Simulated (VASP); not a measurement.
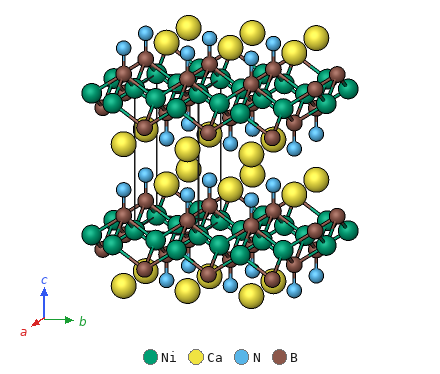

CaNiBN (space group P4/nmm, No. 129): a cell listed in the Materials Project, as set up for an electronic-structure calculation.

Bonds are taken as B–N below 1.6 Å and B–Ni below 2.4 Å; Ca is left out of the net, as the electropositive filling of the structure. Atoms with one bond or none are removed and atoms with two bonds are replaced by edges, until no such atom is left.

Question: What kind of net remains, and which atoms are its nodes?

Answer: A uninodal 4-connected, two-periodic (layers) net: Ni and B are 4-connected nodes. N drops out.

Question: Does the net have a name?

Answer: It is the sql net, known from the square lattice.

Question: How do the layers lie?

Answer: The layers lie parallel to (001).

Question: How many nodes does the smallest cycle have?

Answer: Four.

Question: Give the first eight terms of the coordination sequence (nodes one, two, three … edges away).

Answer: Ni and B: 4, 8, 12, 16, 20, 24, 28, 32.

The simplified net, drawn on the atoms' positions. Nodes are coloured by element. One layer is drawn. Edges to nodes outside the piece are drawn as stubs.

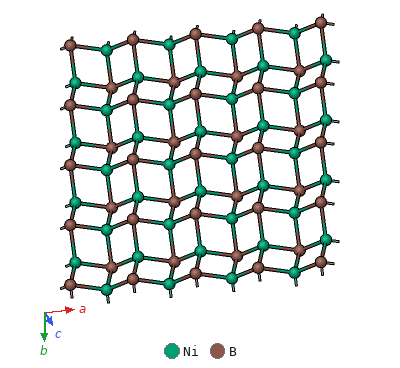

The PBE single point behind this (8 atoms in its input) needed 4.6 min (wall time) on one MPI rank of Intel Xeon 6975P-C (Granite Rapids). Command: `mpirun -np 1 vasp_std > vasp.out`. The host was shared, so the time is rough.
